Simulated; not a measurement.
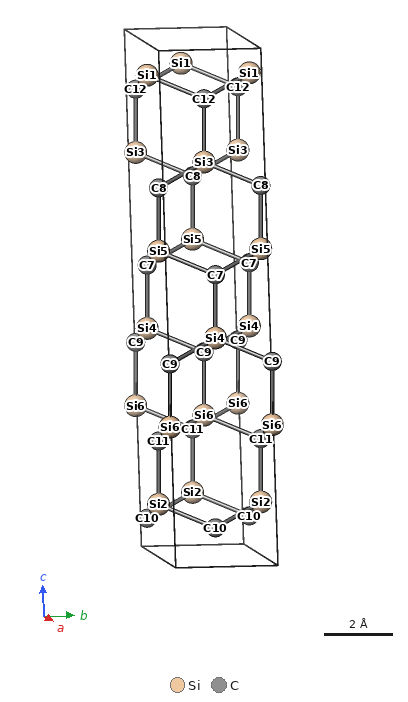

**Figure 1.** The structure as given in the input (ball-and-stick view of the cell 2 times as large as that of the calculation, set on its symmetry axes, seen slightly off an axis; atoms are numbered from 1 in the order of the input). An atom can appear more than once, as a periodic image. Near neighbours in the periodic cell (some may lie outside the picture): Si has 3 C at 1.88 Å; Si has 4 C at 1.88 Å; C has 4 Si at 1.88 Å; C has 3 Si at 1.88 Å.

**Two runs on SiC**

System: SiC (Cm, 12 atoms in the cell).
Method of the first run: DFT, PBE, dispersion d3bjatm, plane waves, PAW, no spin polarisation.

The structure derives from an entry of the Crystallography Open Database. Text and figures count atoms from 1; the logs count them from 0 in places.

### Input, the first run
```yaml
crystal:
  lattice:
    - [2.174, -2.174, 0.0]
    - [2.174, 0.0, -2.174]
    - [10.87, 7.609, 7.609]
  atoms:
    - { symbol: Si, position: [0.6354333333, 0.6354333333, 0.0624666667] }
    - { symbol: Si, position: [-0.4479, -0.4479, 0.8958] }
    - { symbol: Si, position: [0.2187666667, 0.2187666667, 0.2291333333] }
    - { symbol: Si, position: [0.3854333333, 0.3854333333, 0.5624666667] }
    - { symbol: Si, position: [-0.1979, -0.1979, 0.3958] }
    - { symbol: Si, position: [-0.0312333333, -0.0312333333, 0.7291333333] }
    - { symbol: C, position: [0.4479333333, 0.4479333333, 0.4374666667] }
    - { symbol: C, position: [0.8646, 0.8646, 0.2708] }
    - { symbol: C, position: [0.0312666667, 0.0312666667, 0.6041333333] }
    - { symbol: C, position: [0.1979333333, 0.1979333333, 0.9374666667] }
    - { symbol: C, position: [-0.3854, -0.3854, 0.7708] }
    - { symbol: C, position: [0.2812666667, 0.2812666667, 0.1041333333] }
basis:
  ecutwfc: 420
  ecutrho_ratio: 9
kpoints:
  mp_grid: { grid: [10, 10, 2] }
hamiltonian:
  xc: pbe
  dispersion: d3bjatm
scf:
  occupations: { method: gaussian, width: 0.05 }
output:
  forces: true
  eigenvalues: true
  stress: true
```

Launched with:
```bash
dft run input.yaml --threads 2 --pin off --max-ram 5120MiB --backend cpu --events-out ev --progress --plain --runs-dir out
```

Hardware: 2 threads of Arm Neoverse V2, 24 GiB of memory available, shared host.

### Output, shortened to warnings, some set-up lines, iterations and results (the first run)
```
Basis set: ecut = 420 eV, 2411 PW (Γ), exchange–correlation on 64×64×320 points (8 copies of the dense FFT grid, shifted against one another)
Symmetry: 2 space group operations
k-points: 62 of 200 (time reversal used)
Initial density: superposition of atomic densities (neutral atoms: chi_scale 0, normalization atom), corrected by the library's trained network
[...]
SCF iter   1: F=—  HF=-5324.386694 eV  |F-HF|=—  |Δ(HF+E_count)|=         —  Δρ=4.02e-3  dr2=5.58e-2  ethr=1.77e-3  ⟨swp⟩=6.6  Hψ=11636  notcnv=0  defer=90
SCF iter   2: F=—  HF=-5324.378982 eV  |F-HF|=—  |Δ(HF+E_count)|=   7.71e-3  Δρ=1.63e-3  dr2=7.23e-3  ethr=1.16e-4  ⟨swp⟩=1.4  Hψ=2814  notcnv=0  defer=244
SCF iter   3: F=—  HF=-5324.378131 eV  |F-HF|=—  |Δ(HF+E_count)|=   8.51e-4  Δρ=4.66e-4  dr2=6.06e-4  ethr=1.51e-5  ⟨swp⟩=2.6  Hψ=2845  notcnv=0  defer=75
SCF iter   4: F=—  HF=-5324.378075 eV  |F-HF|=—  |Δ(HF+E_count)|=   5.62e-5  Δρ=1.67e-4  dr2=5.01e-5  ethr=1.26e-6  ⟨swp⟩=2.2  Hψ=2716  notcnv=0  defer=75
SCF iter   5: F=—  HF=-5324.378070 eV  |F-HF|=—  |Δ(HF+E_count)|=   5.15e-6  Δρ=5.46e-5  dr2=4.00e-6  ethr=1.04e-7  ⟨swp⟩=2.0  Hψ=2881  notcnv=0  defer=135
SCF iter   6: F=—  HF=-5324.378069 eV  |F-HF|=—  |Δ(HF+E_count)|=   4.07e-7  Δρ=1.29e-5  dr2=1.41e-7  ethr=8.34e-9  ⟨swp⟩=2.0  Hψ=2904  notcnv=0  defer=151
SCF iter   7: F=-5324.378069 eV  HF=-5324.378069 eV  |F-HF|=1.47e-8  |Δ(HF+E_count)|=   2.03e-8  Δρ=3.44e-6  dr2=2.44e-8  ethr=2.08e-10  ⟨swp⟩=10.9  Hψ=9301  notcnv=0
SCF 1 converged in 7 iterations: F = -5324.378069 eV  dr2 = 2.44e-8
SCF converged after 7 iterations
Free energy (F): -5324.378069 eV
Harris-Foulkes:  -5324.378069 eV  (|F-HF|=1.47e-8)
Internal energy: -5324.378069 eV  (E = F + TS)
E sigma→0 (E₀):  -5324.378069 eV
Fermi energy:    10.480214 eV
--- Per-component energies (eV) ---
  E_band       = 178.513214
  E_kinetic    = 813.323975
  E_local      = -609.544766  (includes V_loc(G=0)·N_el)
  E_nonlocal   = 310.782019
  E_hartree    = 187.235916
  E_xc         = -632.575484
  E_vxc        = -655.683650  (∫ρ·V_xc dr)
  E_paw        = -3672.121653  (= ΣΔE_a)
  E_vpaw       = -54.836538  (= ΣTr[D̂ρ^β])
  E_aug_tail   = 0.000003  (compensation charges beyond the density's cutoff)
  E_ewald      = -1718.058873
  E_disp       = -3.419206  (pairwise vdW)
  E_smearing   = -0.000000  (= −TS)
  E_closure    = -0.000000  (closes the sum)
  Σ components = -5324.378069   (vs F -5324.378069, Δ=0.00e0)
--- Forces (eV/Å), atoms counted from 1 ---
  atom   1  Si    -0.38697236    -0.27145958    -0.27145958
  atom   2  Si    -0.42007167     0.08828508     0.08828508
  atom   3  Si     0.40537585     0.07297989     0.07297989
  atom   4  Si     0.04894534     0.04400660     0.04400660
  atom   5  Si     0.05786367     0.04672931     0.04672931
  atom   6  Si     0.04983136     0.04738759     0.04738759
  atom   7  C     -0.04388071    -0.04910215    -0.04910215
  atom   8  C     -0.04934194    -0.03142469    -0.03142469
  atom   9  C     -0.05339143    -0.04714461    -0.04714461
  atom  10  C     -0.45275253     0.18781517     0.18781517
  atom  11  C     -0.11604135    -0.09033648    -0.09033648
  atom  12  C      0.96043915     0.00226697     0.00226697
  max |Σ_I F_I| component: 3.39e-6 eV/Å
--- Stress (GPa, compression-positive) ---
        5.596830       2.123777       2.123777
        2.123777      -3.763930       2.053567
        2.123777       2.053567      -3.763930
  P = ⅓ Tr σ = -0.6437 GPa (-6.437 kbar)
```

For the second run the input was changed thus:
```diff
-  ecutrho_ratio: 9
-  dispersion: d3bjatm
+  write_density: true
+  write_potential: true
+  elf: true
+  volumetric_format: npy
```

Predict how the results change.

The total energies belong to different models, so their difference says nothing on which is more stable or more accurate. The pressure goes from −0.64 to 3.46 GPa. The number of SCF iterations is the same.

### Output, shortened to warnings, some set-up lines, iterations and results (the second run)
```
Basis set: ecut = 420 eV, 2411 PW (Γ), exchange–correlation on 48×48×216 points (8 copies of the dense FFT grid, shifted against one another)
Symmetry: 2 space group operations
k-points: 62 of 200 (time reversal used)
Initial density: superposition of atomic densities (neutral atoms: chi_scale 0, normalization atom), corrected by the library's trained network
[...]
SCF iter   1: F=—  HF=-5320.967523 eV  |F-HF|=—  |Δ(HF+E_count)|=         —  Δρ=4.02e-3  dr2=5.58e-2  ethr=1.77e-3  ⟨swp⟩=6.6  Hψ=11634  notcnv=0  defer=90
SCF iter   2: F=—  HF=-5320.959853 eV  |F-HF|=—  |Δ(HF+E_count)|=   7.67e-3  Δρ=1.62e-3  dr2=7.23e-3  ethr=1.16e-4  ⟨swp⟩=1.4  Hψ=2814  notcnv=0  defer=244
SCF iter   3: F=—  HF=-5320.959017 eV  |F-HF|=—  |Δ(HF+E_count)|=   8.35e-4  Δρ=4.66e-4  dr2=6.05e-4  ethr=1.51e-5  ⟨swp⟩=2.6  Hψ=2844  notcnv=0  defer=244
SCF iter   4: F=—  HF=-5320.958962 eV  |F-HF|=—  |Δ(HF+E_count)|=   5.51e-5  Δρ=1.67e-4  dr2=5.01e-5  ethr=1.26e-6  ⟨swp⟩=2.2  Hψ=2716  notcnv=0  defer=244
SCF iter   5: F=—  HF=-5320.958830 eV  |F-HF|=—  |Δ(HF+E_count)|=   1.32e-4  Δρ=5.46e-5  dr2=4.02e-6  ethr=1.04e-7  ⟨swp⟩=2.0  Hψ=2937  notcnv=0  defer=313
SCF iter   6: F=—  HF=-5320.958830 eV  |F-HF|=—  |Δ(HF+E_count)|=   4.10e-7  Δρ=1.30e-5  dr2=1.42e-7  ethr=8.38e-9  ⟨swp⟩=2.0  Hψ=2907  notcnv=0  defer=330
SCF iter   7: F=-5320.958830 eV  HF=-5320.958830 eV  |F-HF|=1.45e-8  |Δ(HF+E_count)|=   2.01e-8  Δρ=3.47e-6  dr2=2.44e-8  ethr=2.08e-10  ⟨swp⟩=15.7  Hψ=16575  notcnv=0
SCF 1 converged in 7 iterations: F = -5320.958830 eV  dr2 = 2.44e-8
SCF converged after 7 iterations
Free energy (F): -5320.958830 eV
Harris-Foulkes:  -5320.958830 eV  (|F-HF|=1.45e-8)
Internal energy: -5320.958830 eV  (E = F + TS)
E sigma→0 (E₀):  -5320.958830 eV
Fermi energy:    10.480213 eV
--- Per-component energies (eV) ---
  E_band       = 178.513162
  E_kinetic    = 813.324029
  E_local      = -609.544891  (includes V_loc(G=0)·N_el)
  E_nonlocal   = 310.781976
  E_hartree    = 187.235958
  E_xc         = -632.575454
  E_vxc        = -655.683736  (∫ρ·V_xc dr)
  E_paw        = -3672.121653  (= ΣΔE_a)
  E_vpaw       = -54.836540  (= ΣTr[D̂ρ^β])
  E_aug_tail   = 0.000078  (compensation charges beyond the density's cutoff)
  E_ewald      = -1718.058873
  E_smearing   = -0.000000  (= −TS)
  E_closure    = 0.000000  (closes the sum)
  Σ components = -5320.958830   (vs F -5320.958830, Δ=0.00e0)
--- Forces (eV/Å), atoms counted from 1 ---
  atom   1  Si    -0.40550598    -0.29410903    -0.29410903
  atom   2  Si    -0.42408182     0.08948025     0.08948025
  atom   3  Si     0.40540416     0.07300792     0.07300792
  atom   4  Si     0.04892044     0.04398215     0.04398215
  atom   5  Si     0.05788072     0.04674623     0.04674623
  atom   6  Si     0.04991554     0.04750828     0.04750828
  atom   7  C     -0.04385951    -0.04908100    -0.04908100
  atom   8  C     -0.04932280    -0.03140040    -0.03140040
  atom   9  C     -0.05342347    -0.04717536    -0.04717536
  atom  10  C     -0.42942854     0.20955163     0.20955163
  atom  11  C     -0.11587603    -0.09020040    -0.09020040
  atom  12  C      0.95938306     0.00169476     0.00169476
  max |Σ_I F_I| component: 5.77e-6 eV/Å
--- Stress (GPa, compression-positive) ---
        9.727844       2.098591       2.098591
        2.098591       0.326758       2.046628
        2.098591       2.046628       0.326758
  P = ⅓ Tr σ = 3.4605 GPa (34.605 kbar)
```

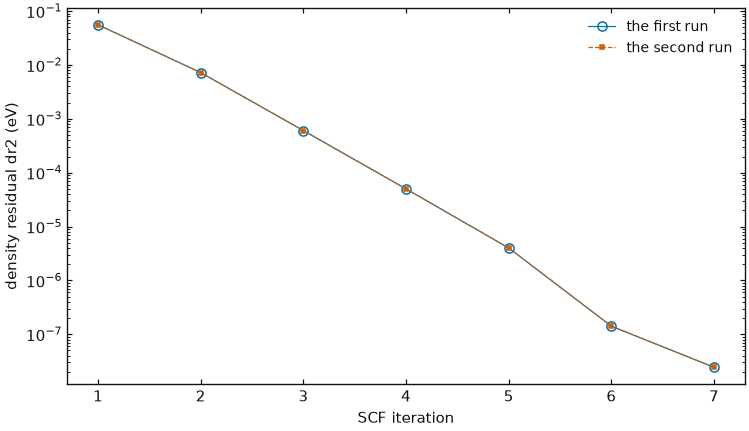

**Figure 2.** Convergence of the two runs: density residual dr2 against the SCF iteration. The first run takes 7 iterations in all, and the second run takes 7.

### The two runs side by side

```csv
quantity,the first run,the second run
outcome,converged,converged
free energy per atom (eV),−443.6982,−443.4132
gap on the mesh (eV),1.04,1.04
pressure (GPa),−0.64,3.46
largest force (eV/Å),0.960,0.959
SCF iterations,7,7
irreducible k-points,62,62
plane waves at Γ,2411,2411
wall time (shared host),11 s,14 s
```
